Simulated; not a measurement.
The coordinates of a crystal:

```cif
data_structure
_symmetry_space_group_name_H-M 'P 4/m m m'
_symmetry_Int_Tables_number 123
_cell_length_a 2.4660
_cell_length_b 2.4660
_cell_length_c 7.0635
_cell_angle_alpha 90.000
_cell_angle_beta 90.000
_cell_angle_gamma 90.000
_cell_volume 42.95
loop_
_atom_site_label
_atom_site_type_symbol
_atom_site_symmetry_multiplicity
_atom_site_Wyckoff_symbol
_atom_site_fract_x
_atom_site_fract_y
_atom_site_fract_z
_atom_site_occupancy
Fe1 Fe 1 a 0.00000 0.00000 0.00000 1
Co1 Co 2 h 0.50000 0.50000 0.74540 1
Co2 Co 1 b 0.00000 0.00000 0.50000 1
```

Characterise the structure given above.

Answer. The structure is one of FeCo$_{3}$. Its lattice is primitive tetragonal, its space group P4/mmm (No. 123). One cell contains 1 Fe, 3 Co, 4 atoms in all. The neighbours of Fe are eight Co and four Fe in a cuboctahedral arrangement (2.50 Å to Co, 2.47 Å to Fe). Co takes two kinds of site: 2h with eight Co and four Fe in a cuboctahedral arrangement (2.46 to 2.47 Å to Co, 2.50 Å to Fe); 1b with twelve Co in a cuboctahedral arrangement at 2.46 to 2.47 Å. The bonds build a three-dimensional framework.

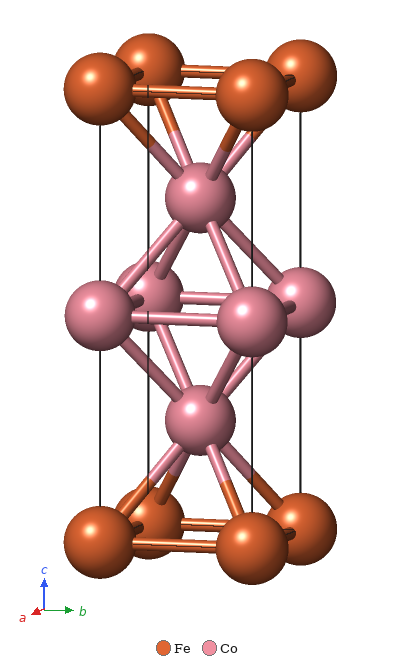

The crystal in a ball-and-stick representation, seen slightly off an axis. The conventional unit cell is outlined; an atom on or near a face, edge or corner is repeated at each equivalent position.

The model was built from a structure listed in the Materials Project. Earlier steps of the study may have refined or changed the cell and positions. It went into a calculation with the program.

At this level of theory the cell isn't at rest (compressed, at 9 GPa), so its distances can differ from those at equilibrium, the more so the softer the solid.
